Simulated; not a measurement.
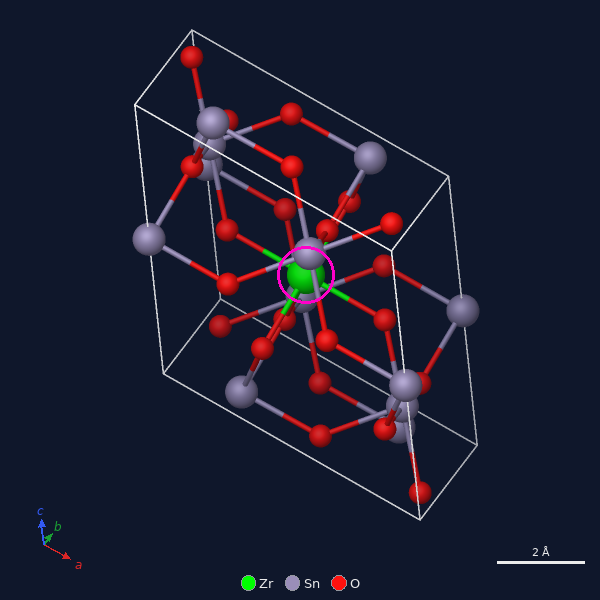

The image is a ball-and-stick drawing of a crystal, viewed slightly off an axis. Lines trace the edges of the supercell. The host is SnO2, in a cell of 24 sites, and the cell is neutral. A ring marks the defect's site.

Question: Identify the point defect.

Answer: Zirconium on a tin site (a substitutional impurity). It is bonded to six O in a distorted octahedral arrangement at about 2.1 Å. Some metal-metal contacts may not be counted.

The atoms were relaxed in the host's cell with DFT PBE, scalar-relativistic, plane waves, PAW.

The PBE relaxation behind this (24 atoms in its input) took 9.7 s (wall time) on 8 threads of Arm Neoverse V2, with a peak memory of 1.6 GiB. The machine was shared with other jobs. The program was a development build.
